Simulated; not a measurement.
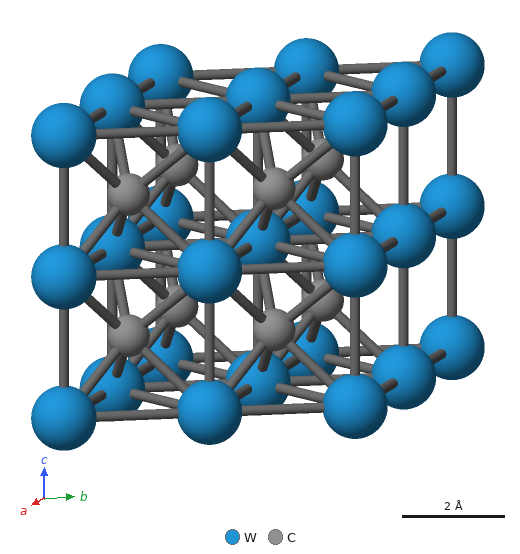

This is solid WC (built on the WC-type type). A ball-and-stick model of the cell of the calculation, repeated 2 × 2 × 2 with one cell outlined, seen slightly off an axis.

All numbers below come from DFT r2SCAN, scalar-relativistic, plane waves, PAW. Settings: plane-wave cutoff 500 eV; k-point mesh 14 × 14 × 12; occupations gaussian; smearing width 0.05 eV; no spin polarisation.

Change: The cell is strained by +1.5 % along [1 2 2], −1.5 % along [1 2 −2], none along the third axis (volume 0.0 %), the atoms keeping their fractional coordinates. No relaxation follows.

Input
```yaml
crystal:
  lattice:
    - [2.9118677777, 0.0, 0.0]
    - [-1.4559338889, 2.521751468, 0.037826272]
    - [0.0, 0.0425541224, 2.8369414953]
  atoms:
    - { symbol: W, position: [0.0, 0.0, 0.0] }
    - { symbol: C, position: [0.6666666667, 0.3333333333, 0.5] }
basis:
  ecutwfc: 500
  ecutrho_ratio: 4
kpoints:
  mp_grid: { grid: [14, 14, 12] }
hamiltonian:
  xc: r2scan
scf:
  occupations: { method: gaussian, width: 0.05 }
output:
  forces: true
  stress: true
  eigenvalues: true
```

Run as
```bash
dft run input.yaml --threads 4 --pin off --max-ram 7168MiB --backend cpu --events-out ev --progress --plain --runs-dir out
```

What is the effect?

Answer. Some distances before and after: C–W 2.200 → 2.167 to 2.232 Å. The space group (tolerance 0.01 Å) goes from P-6m2 (No. 187) to Cm (No. 8). It costs 9.3 meV per atom. The pressure goes from 0.0 to 0.4 GPa. The principal stresses (compression positive) are 10.0 GPa along [1 2 −2], 0.2 GPa along a, −9.0 GPa along [1 2 2]. The largest forces, 0.026 eV/Å, act on W1 and C2.

The changed structure in the same view:

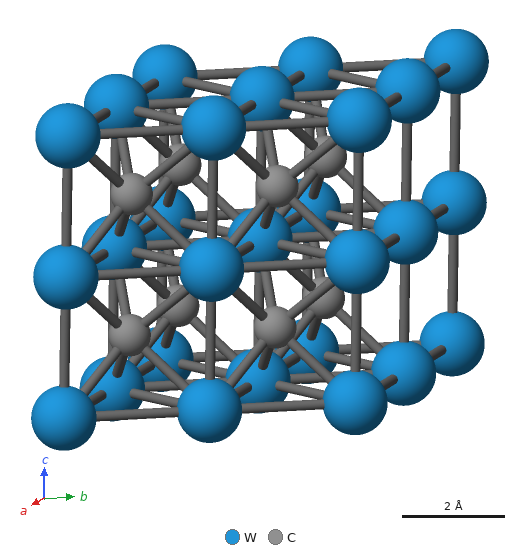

Wall-clock times with 2 atoms in the input: r2SCAN single point, 8.9 s; r2SCAN fixed-volume relaxation, 12 s. They ran on 4 threads of Arm Neoverse V1. This isn't a like-for-like benchmark. The hosts were shared, so the times are rough. The program was a development build.
